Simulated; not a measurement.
**Single-point calculation of FeNi**

FeNi (2 atoms in the cell), computed with DFT PBEsol, scalar-relativistic, plane waves, PAW, spin-polarised.

The structure derives from a Materials Project entry. Figures and captions count atoms from 1; the log counts them from 0 in places.

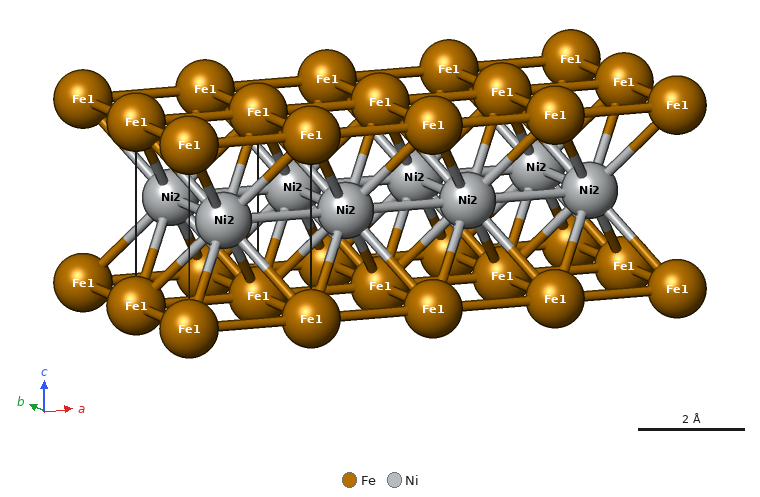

Figure 1. The structure as given in the input (ball-and-stick view of the cell of the calculation, repeated 4 × 2 × 1, seen slightly off an axis; atoms are numbered from 1 in the order of the input). Near neighbours in the crystal (not all of them lie inside the picture): Fe has 4 Fe at 2.51 Å and 8 Ni at 2.50 Å; Ni has 8 Fe at 2.50 Å and 4 Ni at 2.51 Å.

Input file:
```yaml
crystal:
  lattice:
    - [2.5121795, 0.0, 0.0]
    - [0.0, 2.5121795, 0.0]
    - [0.0, 0.0, 3.53075869]
  atoms:
    - { symbol: Fe, position: [0.0, 0.0, 0.0], spin: 4.0 }
    - { symbol: Ni, position: [0.5, 0.5, 0.5], spin: 2.0 }
basis:
  ecutwfc: 420
kpoints:
  mp_grid: { grid: [8, 8, 6] }
hamiltonian:
  xc: pbesol
scf:
  occupations: { method: gaussian, width: 0.1 }
  lower_state_search: "off"
output:
  forces: true
  stress: true
  eigenvalues: true
  populations: true
magnetization:
  spin_polarized: true
```

Run as:
```bash
dft run input.yaml --threads 1 --pin off --max-ram 1331MiB --backend cpu --events-out ev --progress --plain --runs-dir out
```

The program's output:
```
Engine: dft, x86_64-unknown-linux-gnu
Pseudopotentials: kind: paw
Pseudopotential: Fe, paw, valence charge 16, recommended cutoff 420 eV (normal), Fe.paw
Pseudopotential: Ni, paw, valence charge 18, recommended cutoff 420 eV (normal), Ni.paw
Functional definition: PBEsol
  exchange = pbesol_x
  correlation = pbesol_c
Crystal: 2 atoms, lattice volume = 22.283 Å³
Basis set: ecut = 420 eV, 435 PW (Γ), exchange–correlation on 36×36×48 points (8 copies of the dense FFT grid, shifted against one another)
Bands: 24, of which v1, the nominal top of the filled ones, is band 17 counted from 1 (16 counted from 0)
Symmetry: 16 space group operations
Space group: P4/mmm (ITA 123), of the structure as read, at distance tolerance 2.8e-5 Å
Magnetic group: BNS 123.339 (UNI 999), of the structure as read, at distance tolerance 2.8e-5 Å
k-points: 60 of 384
Non-local potential: Fe, projectors of the file, l = 0: 3, l = 1: 2, l = 2: 3, l = 3: 1
Non-local potential: Ni, projectors of the file, l = 0: 3, l = 1: 2, l = 2: 3, l = 3: 1
PAW form: soft (Blöchl's): semilocal exchange-correlation on the pseudo side does not see the compensation charge
PAW frozen core: Fe, regenerated for the run's functional, and the local potential with it (the file was generated under x = pbe(κ = 0.804, μ = 0.2195149727645171), c = pbe(β = 0.06672455060314922))
PAW frozen core: Ni, regenerated for the run's functional, and the local potential with it (the file was generated under x = pbe(κ = 0.804, μ = 0.2195149727645171), c = pbe(β = 0.06672455060314922))
PAW one-centre angular grid: Fe, 590 points (default); XC on 64 Gauss nodes
PAW one-centre angular grid: Ni, 590 points (default); XC on 64 Gauss nodes
Initial density: superposition of atomic densities (chi_scale 0.1, normalization cell)
Starting moments: Σ|m| = 6 μB on 2 of 2 sites
Initial wavefunctions: pseudopotential atomic-orbital guess
Functional: x = pbesol(κ = 0.804, μ = 0.12345679012345678), c = pbesol(β = 0.046)
SCF iter   1: F=—  HF=-10253.532603 eV  |F-HF|=—  |Δ(HF+E_count)|=         —  Δρ=1.24e-1 (↑1.24e-1 ↓1.23e-1)  dr2=1.95e0  dr2_m=2.60e0  M=3.812 μB ∫|m|=3.985 μB  β_m=0.30  ethr=3.10e-3  ⟨swp⟩=4.8  Hψ=10316  notcnv=0
Mixer restart at iter 1: flushing history
preconditioner: auto → none  [metal: Δε(μ)=0.023 eV  Ē_g=11.001 eV  σ=0.100 eV  W_gap=0.13  n_scr=6 (ndim 8)  ℏωp=33.4 eV  f_vac=0.000  D(μ)=2.04/eV (n_scr^D=28)  sad-step TF]
spin-set hold released at iteration 1 (the charge has settled, or the pull on large starting moments outlasts its swing): the magnetisation degrees of freedom join the quasi-Newton model from the next iteration; the mixer history was flushed
SCF iter   2: F=—  HF=-10253.681448 eV  |F-HF|=—  |Δ(HF+E_count)|=   1.49e-1  Δρ=1.01e-1 (↑1.01e-1 ↓7.80e-2)  dr2=7.15e-1  dr2_m=1.43e0  M=3.510 μB ∫|m|=3.755 μB  β_m=0.42  ethr=3.10e-3  ⟨swp⟩=2.1  Hψ=4448  notcnv=0  defer=249
SCF iter   3: F=—  HF=-10255.044962 eV  |F-HF|=—  |Δ(HF+E_count)|=    1.36e0  Δρ=2.27e-1 (↑8.29e-2 ↓2.27e-1)  dr2=1.57e1  dr2_m=1.94e0  M=3.518 μB ∫|m|=3.694 μB  β_m=0.13  ethr=2.10e-3  ⟨swp⟩=3.3  Hψ=5714  notcnv=0  defer=248  recentre
SCF iter   4: F=—  HF=-10253.859061 eV  |F-HF|=—  |Δ(HF+E_count)|=    1.19e0  Δρ=6.06e-2 (↑6.06e-2 ↓4.06e-2)  dr2=1.46e-1  dr2_m=4.97e-1  M=3.462 μB ∫|m|=3.701 μB  β_m=0.23  ethr=2.10e-3  ⟨swp⟩=2.8  Hψ=5694  notcnv=0  defer=246
SCF iter   5: F=—  HF=-10253.908301 eV  |F-HF|=—  |Δ(HF+E_count)|=   4.92e-2  Δρ=1.19e-2 (↑7.07e-3 ↓1.19e-2)  dr2=1.61e-2  dr2_m=8.03e-3  M=3.283 μB ∫|m|=3.534 μB  β_m=0.41  ethr=4.30e-4  ⟨swp⟩=2.0  Hψ=4373  notcnv=0  defer=257
SCF iter   6: F=—  HF=-10253.926945 eV  |F-HF|=—  |Δ(HF+E_count)|=   1.86e-2  Δρ=1.70e-2 (↑6.95e-3 ↓1.70e-2)  dr2=9.83e-2  dr2_m=8.20e-3  M=3.320 μB ∫|m|=3.562 μB  β_m=0.51  ethr=4.73e-5  ⟨swp⟩=2.2  Hψ=4684  notcnv=0  defer=257  recentre
SCF iter   7: F=—  HF=-10253.928277 eV  |F-HF|=—  |Δ(HF+E_count)|=   1.33e-3  Δρ=1.12e-2 (↑3.73e-3 ↓1.12e-2)  dr2=4.27e-2  dr2_m=3.30e-3  M=3.310 μB ∫|m|=3.550 μB  β_m=0.76  ethr=4.73e-5  ⟨swp⟩=2.2  Hψ=3658  notcnv=0  defer=257
SCF iter   8: F=—  HF=-10253.927093 eV  |F-HF|=—  |Δ(HF+E_count)|=   1.18e-3  Δρ=1.04e-3 (↑5.24e-4 ↓1.04e-3)  dr2=1.27e-4  dr2_m=1.14e-4  M=3.299 μB ∫|m|=3.535 μB  β_m=0.77  ethr=4.73e-5  ⟨swp⟩=2.0  Hψ=3188  notcnv=0  defer=257
SCF iter   9: F=—  HF=-10253.927137 eV  |F-HF|=—  |Δ(HF+E_count)|=   4.42e-5  Δρ=5.36e-4 (↑3.22e-4 ↓5.36e-4)  dr2=2.76e-5  dr2_m=3.14e-5  M=3.299 μB ∫|m|=3.535 μB  β_m=0.89  ethr=3.72e-7  ⟨swp⟩=2.0  Hψ=3875  notcnv=0  defer=257
SCF iter  10: F=—  HF=-10253.927164 eV  |F-HF|=—  |Δ(HF+E_count)|=   2.73e-5  Δρ=5.67e-4 (↑2.89e-4 ↓5.67e-4)  dr2=1.45e-4  dr2_m=5.82e-6  M=3.298 μB ∫|m|=3.534 μB  β_m=0.89  ethr=8.12e-8  ⟨swp⟩=1.6  Hψ=3149  notcnv=0  defer=257
SCF iter  11: F=—  HF=-10253.927159 eV  |F-HF|=—  |Δ(HF+E_count)|=   5.49e-6  Δρ=2.85e-4 (↑1.68e-4 ↓2.85e-4)  dr2=3.00e-5  dr2_m=9.63e-7  M=3.298 μB ∫|m|=3.534 μB  β_m=0.60  ethr=8.12e-8  ⟨swp⟩=2.0  Hψ=3544  notcnv=0  defer=257
SCF iter  12: F=—  HF=-10253.927155 eV  |F-HF|=—  |Δ(HF+E_count)|=   3.43e-6  Δρ=1.07e-4 (↑7.47e-5 ↓1.07e-4)  dr2=6.05e-6  dr2_m=1.49e-7  M=3.298 μB ∫|m|=3.534 μB  β_m=0.52  ethr=8.12e-8  ⟨swp⟩=2.2  Hψ=3437  notcnv=0  defer=257
SCF iter  13: F=-10253.927155 eV  HF=-10253.927155 eV  |F-HF|=7.59e-8  |Δ(HF+E_count)|=   3.74e-7  Δρ=2.01e-5 (↑5.66e-6 ↓2.01e-5)  dr2=9.13e-8  dr2_m=2.22e-8  M=3.298 μB ∫|m|=3.534 μB  ethr=2.94e-10  ⟨swp⟩=6.8  Hψ=12329  notcnv=0
SCF 1 converged in 13 iterations: F = -10253.927155 eV  dr2 = 9.13e-8
  greatest PAW one-centre occupation: 1.002 electrons in one spin orbital (limit 2), on the Fe atom at site 0 (counted from 0), in its partial waves of l = 1
```

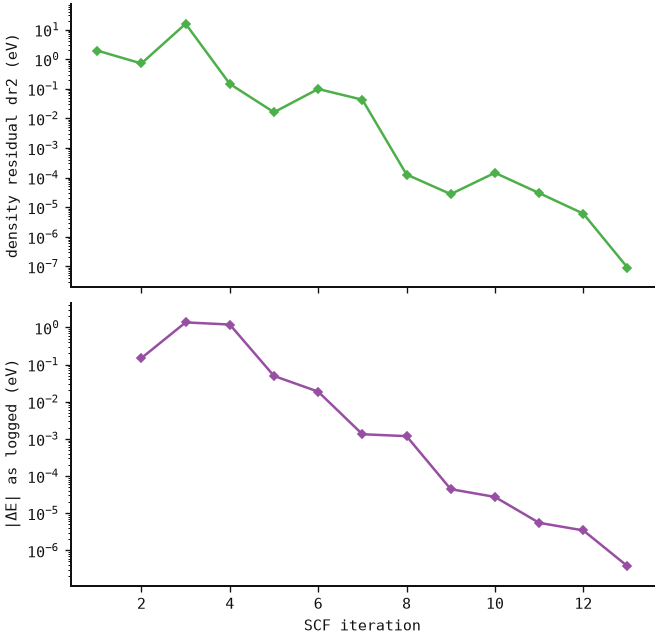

Figure 2. Convergence of the self-consistent field: density residual dr2 and size of the energy change against the SCF iteration. The residual falls unevenly and jumps up by a factor of two or more 3 times on the way down.

```
SCF converged after 13 iterations
Magnetization: 3.2977 μB (18.6488 up, 15.3512 down)
Absolute magnetization: 3.5344 μB (∫|ρ↑−ρ↓|, with the PAW one-centre terms)
Spin contamination: 0.0674 ħ² per cell (⟨S²⟩ above its minimum at these occupations)
Per-site moments (μB) at R_I (Å): [(2.647501499443907, 1.0330705829875064), (0.7119525221264181, 1.0330705829875064)]
Free energy (F): -10253.927155 eV
Harris-Foulkes:  -10253.927155 eV  (|F-HF|=7.59e-8)
Internal energy: -10253.922157 eV  (E = F + TS)
E sigma→0 (E₀):  -10253.924656 eV
Entropy (-TS):   -0.004998 eV (-2.499 meV/atom)
Fermi energy:    18.240937 eV
--- Per-component energies (eV) ---
  E_band       = -499.866804
  E_kinetic    = 631.915367
  E_local      = -5533.832141  (includes V_loc(G=0)·N_el)
  E_nonlocal   = 856.230699
  E_hartree    = 2312.917567
  E_xc         = -201.494401
  E_vxc        = -260.618812  (∫ρ·V_xc dr)
  E_paw        = -2929.259354  (= ΣΔE_a)
  E_vpaw       = -819.400416  (= ΣTr[D̂ρ^β])
  E_aug_tail   = 0.001042  (compensation charges beyond the density's cutoff)
  E_ewald      = -5390.777427
  E_core_change = 0.376491  (= ΣΔE_core)
  E_smearing   = -0.004998  (= −TS)
  E_closure    = -0.000000  (closes the sum)
  Σ components = -10253.927155   (vs F -10253.927155, Δ=0.00e0)
--- Forces (eV/Å), atoms counted from 1 ---
  atom   1  Fe    -0.00000000     0.00000000     0.00000000
  atom   2  Ni     0.00000000    -0.00000000    -0.00000000
  max |Σ_I F_I| component: 5.27e-29 eV/Å
--- Stress (GPa, compression-positive) ---
       -6.719627      -0.000000       0.000000
       -0.000000      -6.719627      -0.000000
        0.000000      -0.000000      -5.528902
  P = ⅓ Tr σ = -6.3227 GPa (-63.227 kbar)
--- Band table (eV; the first three rows and the last of 120) ---
  k-point 0 ↑: bands = ["-85.1663", "-69.8610", "-45.7138", "-45.6199", "-45.6199", "-36.1372", "-35.8528", "-35.8528", "9.2488", "13.1245", "13.7837", "15.6913", "15.6913", "15.7487", "16.7687", "16.8517", "17.6570", "17.8884", "17.8884", "20.6817", "27.7102", "32.6411", "32.6411", "37.5940"]
  k-point 1 ↑: bands = ["-85.1662", "-69.8610", "-45.7138", "-45.6198", "-45.6198", "-36.1391", "-35.8529", "-35.8529", "9.6125", "13.1737", "13.9030", "15.6052", "15.8021", "15.8021", "16.6411", "16.9037", "17.6013", "17.6887", "17.6887", "19.1669", "29.7896", "33.2127", "33.2127", "37.6573"]
  k-point 2 ↑: bands = ["-85.1662", "-69.8610", "-45.7138", "-45.6196", "-45.6196", "-36.1430", "-35.8531", "-35.8531", "10.6453", "13.0583", "14.2347", "15.2250", "16.1246", "16.1246", "16.3322", "17.0047", "17.0469", "17.1961", "17.1961", "17.4508", "33.7573", "34.7990", "34.7990", "37.8407"]
  k-point 59 ↓: bands = ["-84.1997", "-66.7582", "-44.8023", "-44.8023", "-44.7652", "-33.1283", "-33.1283", "-33.0411", "14.9310", "15.7383", "15.7744", "15.7744", "16.7123", "16.7123", "17.5298", "18.6642", "19.5242", "20.7994", "26.6268", "26.6268", "26.7472", "26.7472", "28.4600", "28.6359"]
--- Löwdin populations: 2 sites ---
  site symbol       q [e]    m [muB]
     0     Fe     15.7738     2.7034
     1     Ni     17.7671     0.6961
  spilling = 0.013503 (of n_electrons = 34.000000)
```

File populations.tsv:
```
# site	symbol	l	j	q_up	q_dn
# orbitals = lowdin
# n_electrons = 34.000000
# spilling = 0.013503
0	Fe	0_3S	-	0.993748	0.994210
0	Fe	0_4S	-	0.471974	0.487932
0	Fe	1_3P	-	2.998677	2.998209
0	Fe	2_3D	-	4.774203	2.054855
1	Ni	0_3S	-	0.997689	0.997686
1	Ni	0_4S	-	0.458519	0.498517
1	Ni	1_3P	-	2.999070	2.998814
1	Ni	2_3D	-	4.776344	4.040466
```

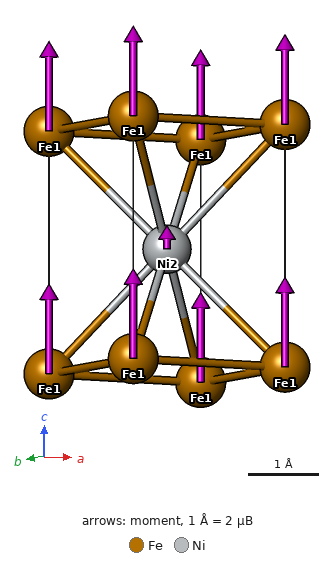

Figure 3. Magnetic moments of the sites as pink arrows (ball-and-stick view of the cell of the calculation, seen at an oblique angle; atoms are numbered from 1 in the order of the input); small moments hardly show. The run is collinear, so the axis drawn is arbitrary. Site moments: Fe1 (2.65 μB); Ni2 (0.71 μB). They are counted near the atoms and needn't add up to the moment of the cell.

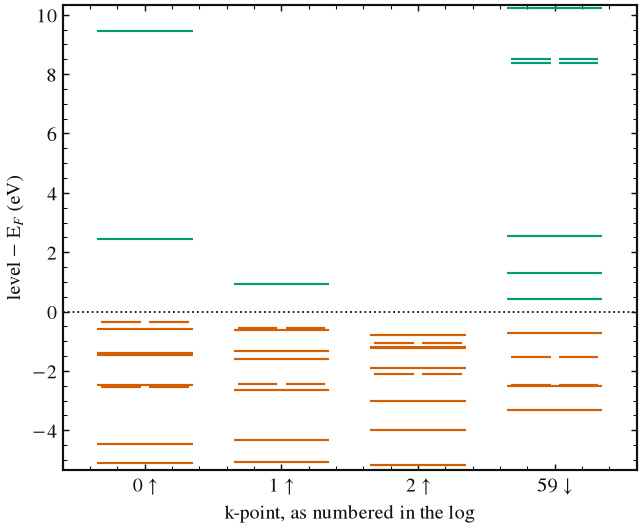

Figure 4. Kohn–Sham levels near the Fermi level (dotted) at the few k-points that the log prints; levels within 0.02 eV of each other stand side by side. The system is metallic on the full mesh.

Summary:

```json
{"quantity": "outcome", "value": "converged"}
{"quantity": "space group (tolerance 0.01 Å)", "value": "P4/mmm (123)"}
{"quantity": "electrons treated", "value": "34"}
{"quantity": "free energy", "value": "−10253.9272 eV"}
{"quantity": "Fermi energy", "value": "18.241 eV"}
{"quantity": "gap on the k-point mesh", "value": "none (metallic)"}
{"quantity": "net moment of the cell", "value": "3.30 μB"}
{"quantity": "integrated absolute moment", "value": "3.53 μB"}
{"quantity": "pressure", "value": "−6.32 GPa"}
{"quantity": "largest force (length of the vector)", "value": "under 0.001 eV/Å"}
{"quantity": "hardware", "value": "1 thread of an x86-64 CPU, shared host"}
{"quantity": "wall time", "value": "4.2 s"}
{"quantity": "peak memory", "value": "0.44 GiB"}
```

Remarks:

The cell is under a tension of 6.3 GPa at this level, so it is not at its volume of zero pressure.
